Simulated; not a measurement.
**TiSe2: one change and its effect**

System: TiSe2 (P-3m1, 3 atoms in the cell).
Method of the first run: DFT PBE+D3(BJ), scalar-relativistic, plane waves, PAW, no spin polarisation.

The structure derives from an entry of the Crystallography Open Database. Text and figures count atoms from 1; the logs count them from 0 in places.

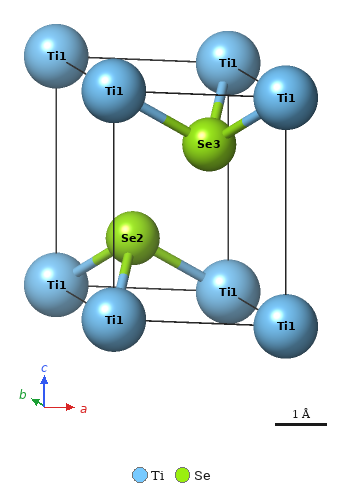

The structure (ball-and-stick view of the cell of the calculation, seen slightly off an axis; atoms are numbered from 1 in the order of the input). Near neighbours in the crystal (not all of them lie inside the picture): Ti has 6 Se at 2.33 Å; Se has 3 Ti at 2.33 Å.

## Input, the first run
```yaml
crystal:
  lattice:
    - [3.446, 0.0, 0.0]
    - [-1.723, 2.9843235414, 0.0]
    - [0.0, 0.0, 4.6048]
  atoms:
    - { symbol: Ti, position: [0.0, 0.0, 0.0] }
    - { symbol: Se, position: [0.3333333333, 0.6666666667, 0.2646433174] }
    - { symbol: Se, position: [0.6666666667, 0.3333333333, 0.7353566826] }
basis:
  ecutwfc: 520.0
kpoints:
  mp_grid: { grid: [15, 15, 8] }
hamiltonian:
  xc: pbe
  dispersion: d3bj
scf:
  occupations: { method: gaussian, width: 0.15 }
output:
  forces: true
  stress: true
  eigenvalues: true
```

Command:
```bash
dft run input.yaml --threads 2 --pin off --max-ram 4096MiB --backend cpu --events-out ev --progress --plain --runs-dir out
```

Hardware: 2 threads of Arm Neoverse V2, 24 GiB of memory available, shared host.

## Output, shortened to warnings, some set-up lines, iterations and results (the first run)
```
Basis set: ecut = 520 eV, 1265 PW (Γ), exchange–correlation on 54×54×72 points (8 copies of the dense FFT grid, shifted against one another)
Symmetry: 12 space group operations
k-points: 192 of 1800
Initial density: superposition of atomic densities (neutral atoms: chi_scale 0, normalization atom), corrected by the library's trained network
[...]
SCF iter   1: F=—  HF=-13440.395893 eV  |F-HF|=—  |Δ(HF+E_count)|=         —  Δρ=9.27e-3  dr2=7.96e-2  ethr=1.77e-3  ⟨swp⟩=4.7  Hψ=18831  notcnv=0
SCF iter   2: F=—  HF=-13440.389354 eV  |F-HF|=—  |Δ(HF+E_count)|=   6.54e-3  Δρ=5.47e-3  dr2=3.04e-2  ethr=1.81e-4  ⟨swp⟩=1.0  Hψ=6720  notcnv=0
SCF iter   3: F=—  HF=-13440.385300 eV  |F-HF|=—  |Δ(HF+E_count)|=   4.05e-3  Δρ=8.16e-4  dr2=7.03e-4  ethr=6.92e-5  ⟨swp⟩=1.4  Hψ=5280  notcnv=0
SCF iter   4: F=—  HF=-13440.385161 eV  |F-HF|=—  |Δ(HF+E_count)|=   1.40e-4  Δρ=4.75e-4  dr2=1.10e-4  ethr=1.60e-6  ⟨swp⟩=2.0  Hψ=9215  notcnv=0
SCF iter   5: F=—  HF=-13440.385144 eV  |F-HF|=—  |Δ(HF+E_count)|=   1.70e-5  Δρ=1.09e-4  dr2=6.95e-6  ethr=2.50e-7  ⟨swp⟩=2.9  Hψ=9262  notcnv=0
SCF iter   6: F=—  HF=-13440.385134 eV  |F-HF|=—  |Δ(HF+E_count)|=   1.01e-5  Δρ=2.93e-5  dr2=4.60e-7  ethr=1.58e-8  ⟨swp⟩=2.0  Hψ=6574  notcnv=0
SCF iter   7: F=-13440.385134 eV  HF=-13440.385134 eV  |F-HF|=8.69e-9  |Δ(HF+E_count)|=   1.53e-7  Δρ=5.58e-6  dr2=1.32e-8  ethr=2.27e-10  ⟨swp⟩=5.1  Hψ=19574  notcnv=0
SCF 1 converged in 7 iterations: F = -13440.385134 eV  dr2 = 1.32e-8
SCF converged after 7 iterations
Free energy (F): -13440.385134 eV
Harris-Foulkes:  -13440.385134 eV  (|F-HF|=8.69e-9)
Internal energy: -13440.371633 eV  (E = F + TS)
E sigma→0 (E₀):  -13440.378383 eV
Entropy (-TS):   -0.013501 eV (-4.500 meV/atom)
Fermi energy:    15.598437 eV
--- Per-component energies (eV) ---
  E_band       = -694.659382
  E_kinetic    = 531.638154
  E_local      = -4771.023205  (includes V_loc(G=0)·N_el)
  E_nonlocal   = -1185.050571
  E_hartree    = 2395.262246
  E_xc         = -314.932211
  E_vxc        = -330.463229  (∫ρ·V_xc dr)
  E_paw        = -4869.099500  (= ΣΔE_a)
  E_vpaw       = 269.712208  (= ΣTr[D̂ρ^β])
  E_aug_tail   = -0.000364  (compensation charges beyond the density's cutoff)
  E_ewald      = -5225.396211
  E_disp       = -1.769971  (pairwise vdW)
  E_smearing   = -0.013501  (= −TS)
  E_closure    = -0.000000  (closes the sum)
  Σ components = -13440.385134   (vs F -13440.385134, Δ=0.00e0)
--- Forces (eV/Å), atoms counted from 1 ---
  atom   1  Ti     0.00000000    -0.00000000     0.00000000
  atom   2  Se     0.00000000    -0.00000000     3.33536059
  atom   3  Se    -0.00000000     0.00000000    -3.33536059
  max |Σ_I F_I| component: 1.08e-30 eV/Å
--- Stress (GPa, compression-positive) ---
       35.060719      -0.000000       0.000000
       -0.000000      35.060719      -0.000000
        0.000000       0.000000      58.610701
  P = ⅓ Tr σ = 42.9107 GPa (429.107 kbar)
```

For the second run the input was changed thus:
```diff
-    - [0.0, 0.0, 4.6048]
+    - [0.0, 0.0, 5.0277]
```

Predict how the results change.

With the same functional and potentials, the second run lies 411.8 meV per atom lower. The pressure goes from 42.91 to 23.60 GPa. The largest force goes from 3.335 to 2.442 eV/Å. The volume per atom goes from 15.79 to 17.23 Å³. The number of SCF iterations is the same. The plane waves at Γ go from 1265 to 1399.

## Output, shortened to warnings, some set-up lines, iterations and results (the second run)
```
Basis set: ecut = 520 eV, 1399 PW (Γ), exchange–correlation on 54×54×80 points (8 copies of the dense FFT grid, shifted against one another)
Symmetry: 12 space group operations
k-points: 192 of 1800
Initial density: superposition of atomic densities (neutral atoms: chi_scale 0, normalization atom), corrected by the library's trained network
[...]
SCF iter   1: F=—  HF=-13441.622897 eV  |F-HF|=—  |Δ(HF+E_count)|=         —  Δρ=5.18e-3  dr2=2.89e-2  ethr=1.77e-3  ⟨swp⟩=4.4  Hψ=18693  notcnv=0
SCF iter   2: F=—  HF=-13441.621751 eV  |F-HF|=—  |Δ(HF+E_count)|=   1.15e-3  Δρ=3.06e-3  dr2=1.10e-2  ethr=6.56e-5  ⟨swp⟩=1.0  Hψ=6724  notcnv=0
SCF iter   3: F=—  HF=-13441.620724 eV  |F-HF|=—  |Δ(HF+E_count)|=   1.03e-3  Δρ=4.97e-4  dr2=3.80e-4  ethr=2.50e-5  ⟨swp⟩=1.2  Hψ=5220  notcnv=0
SCF iter   4: F=—  HF=-13441.620645 eV  |F-HF|=—  |Δ(HF+E_count)|=   7.90e-5  Δρ=3.10e-4  dr2=7.46e-5  ethr=8.63e-7  ⟨swp⟩=2.0  Hψ=9171  notcnv=0
SCF iter   5: F=—  HF=-13441.620635 eV  |F-HF|=—  |Δ(HF+E_count)|=   9.67e-6  Δρ=9.28e-5  dr2=5.63e-6  ethr=1.69e-7  ⟨swp⟩=2.0  Hψ=6338  notcnv=0
SCF iter   6: F=—  HF=-13441.620636 eV  |F-HF|=—  |Δ(HF+E_count)|=   7.20e-7  Δρ=2.47e-5  dr2=4.36e-7  ethr=1.28e-8  ⟨swp⟩=2.0  Hψ=6709  notcnv=0
SCF iter   7: F=-13441.620636 eV  HF=-13441.620636 eV  |F-HF|=1.03e-8  |Δ(HF+E_count)|=   1.19e-7  Δρ=5.45e-6  dr2=2.02e-8  ethr=2.27e-10  ⟨swp⟩=5.1  Hψ=19026  notcnv=0
SCF 1 converged in 7 iterations: F = -13441.620636 eV  dr2 = 2.02e-8
SCF converged after 7 iterations
Free energy (F): -13441.620636 eV
Harris-Foulkes:  -13441.620636 eV  (|F-HF|=1.03e-8)
Internal energy: -13441.610426 eV  (E = F + TS)
E sigma→0 (E₀):  -13441.615531 eV
Entropy (-TS):   -0.010210 eV (-3.403 meV/atom)
Fermi energy:    13.745315 eV
--- Per-component energies (eV) ---
  E_band       = -765.068987
  E_kinetic    = 523.835692
  E_local      = -5029.837330  (includes V_loc(G=0)·N_el)
  E_nonlocal   = -1185.216950
  E_hartree    = 2491.814913
  E_xc         = -312.289872
  E_vxc        = -326.933953  (∫ρ·V_xc dr)
  E_paw        = -4869.065357  (= ΣΔE_a)
  E_vpaw       = 269.451044  (= ΣTr[D̂ρ^β])
  E_aug_tail   = -0.000352  (compensation charges beyond the density's cutoff)
  E_ewald      = -5059.233733
  E_disp       = -1.617436  (pairwise vdW)
  E_smearing   = -0.010210  (= −TS)
  E_closure    = -0.000000  (closes the sum)
  Σ components = -13441.620636   (vs F -13441.620636, Δ=0.00e0)
--- Forces (eV/Å), atoms counted from 1 ---
  atom   1  Ti     0.00000000    -0.00000000     0.00000000
  atom   2  Se     0.00000000    -0.00000000     2.44233349
  atom   3  Se    -0.00000000     0.00000000    -2.44233349
  max |Σ_I F_I| component: 9.25e-18 eV/Å
--- Stress (GPa, compression-positive) ---
       18.682557       0.000000       0.000000
       -0.000000      18.682557       0.000000
        0.000000       0.000000      33.439596
  P = ⅓ Tr σ = 23.6016 GPa (236.016 kbar)
```

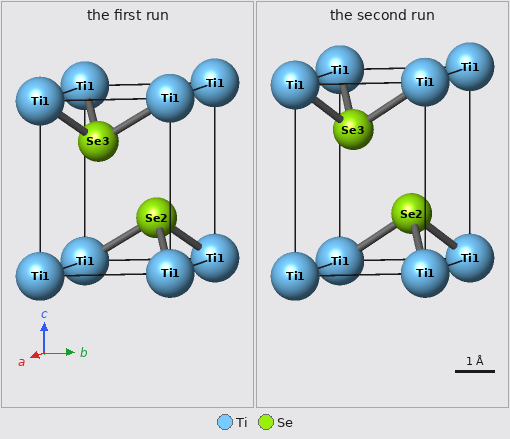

The two input geometries at one scale (ball-and-stick view of the cell of the calculation, seen slightly off an axis). The atoms keep their places relative to the cell (all moves are under 0.005 Å). The volume changes by +9.2 %, with a = b stay at 3.446 Å, c 4.605 → 5.028 Å (+9.2 %). Among the contacts that change: Ti1–Se2 2.333 → 2.393 Å.

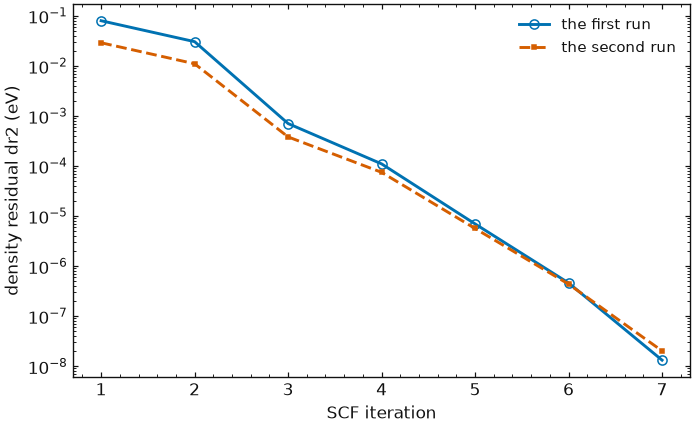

Convergence of the two runs: density residual dr2 against the SCF iteration. The first run takes 7 iterations in all, and the second run takes 7.

## The two runs side by side

| quantity | the first run | the second run |
| --- | --- | --- |
| outcome | converged | converged |
| free energy per atom (eV) | −4480.1284 | −4480.5402 |
| energy per atom, smearing taken to zero (eV) | −4480.1261 | −4480.5385 |
| gap on the mesh (eV) | 0.00 | 0.00 |
| pressure (GPa) | 42.91 | 23.60 |
| volume per atom (Å³) | 15.79 | 17.23 |
| largest force (eV/Å) | 3.335 | 2.442 |
| SCF iterations | 7 | 7 |
| irreducible k-points | 192 | 192 |
| plane waves at Γ | 1265 | 1399 |
| wall time (shared host) | 7.2 s | 7.5 s |

For the first run: The cell is under a pressure of 43 GPa at this level, so it is not at its equilibrium volume.
